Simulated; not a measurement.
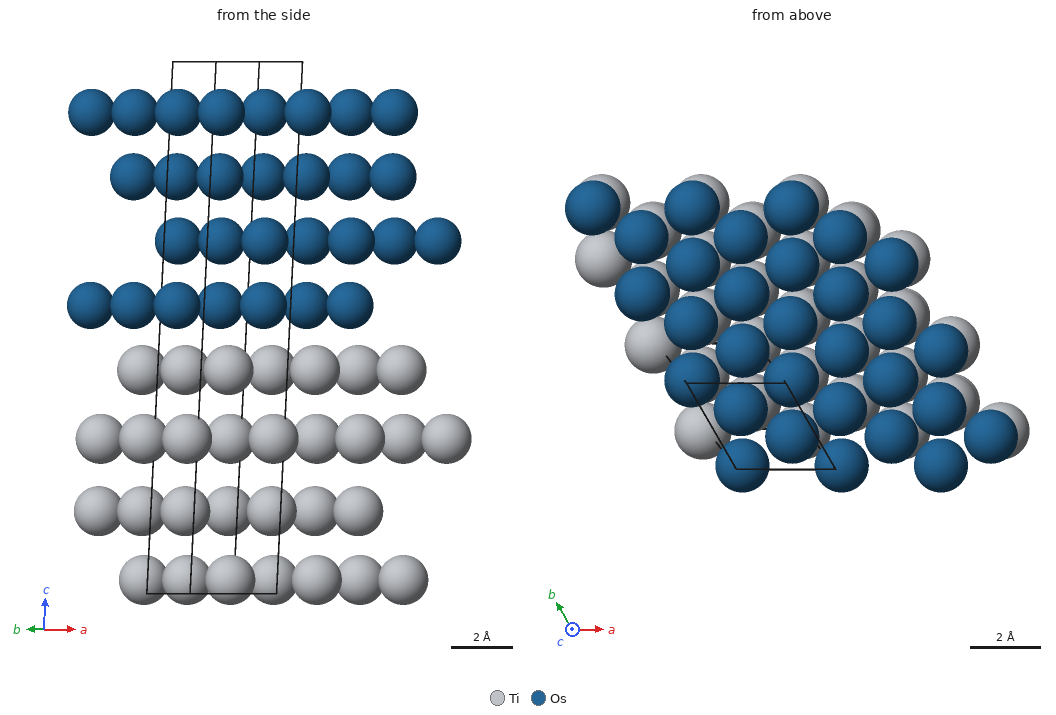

A spheres-only picture of a periodic stack of two materials, seen from the side and from above; the box is the simulation cell in a reduced setting, and 3×3 cells are drawn in the plane (a layer on the cell's face shows at both ends).

What does the stack consist of?

Ti (1 1 1) (Fm-3m, 4 atoms) and Os (1 1 1) (Fm-3m, 4 atoms).

Give the in-plane cell and the period of the stack.

The in-plane vectors are 2.87 and 2.87 Å long, those of Ti, to which Os is strained; the stack repeats after 17.6 Å.

The atoms and the stacking vector were relaxed with the program, DFT PBEsol, scalar-relativistic, plane waves, PAW, the in-plane cell held. The two parents, named as they started, are listed structures, not always the stable forms, and thin layers can change their stacking on relaxation.

Time and hardware: the PBEsol cell relaxation behind this (8 atoms in its input) took 11 min on one thread (processor not recorded). The program was a development build.
